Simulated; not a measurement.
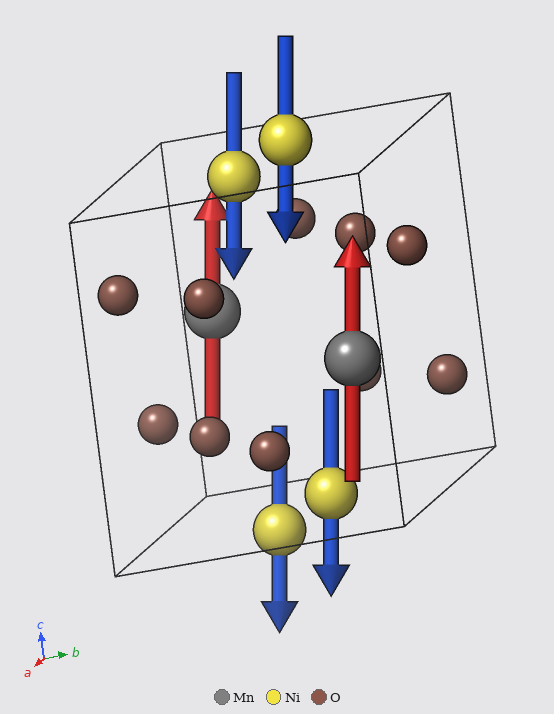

View slightly off an axis, drawn as a spheres-only model. Atoms at the boundary of the cell (the run's own, in a reduced setting) (the box) are drawn once for each face, edge or corner they touch. Arrows are the site magnetic moments above 0.25 μB (those induced on non-metal atoms are left out); longer means larger, and red and blue are up and down (without spin-orbit coupling the axis itself is arbitrary).

This is the state reached for MnNiO$_{3}$. Method used: unnamed code, DFT PBE, scalar-relativistic, plane waves, PAW. It ran with an energy cutoff of 420 eV, k-points about 0.13 Å⁻¹ apart, Gaussian smearing of 0.01 eV, collinear spins.

Question: Classify the order and state the moments.

Answer: Ferrimagnetic (within this cell). Site moments: 2 Mn +2.3 μB and 2 Ni −1.4 μB. The net spin moment of the whole cell is 2.0 μB.

It goes back to a structure listed in the Materials Project. The picture shows the end point of a geometry optimisation with DFT PBE, scalar-relativistic, plane waves, PAW.

Cost: the PBE cell relaxation behind this (10 atoms in its input) took 22 min of wall time on 2 threads of Arm Neoverse V2, with a peak memory of 3.5 GiB. The host was shared with other jobs. The program was a development build.
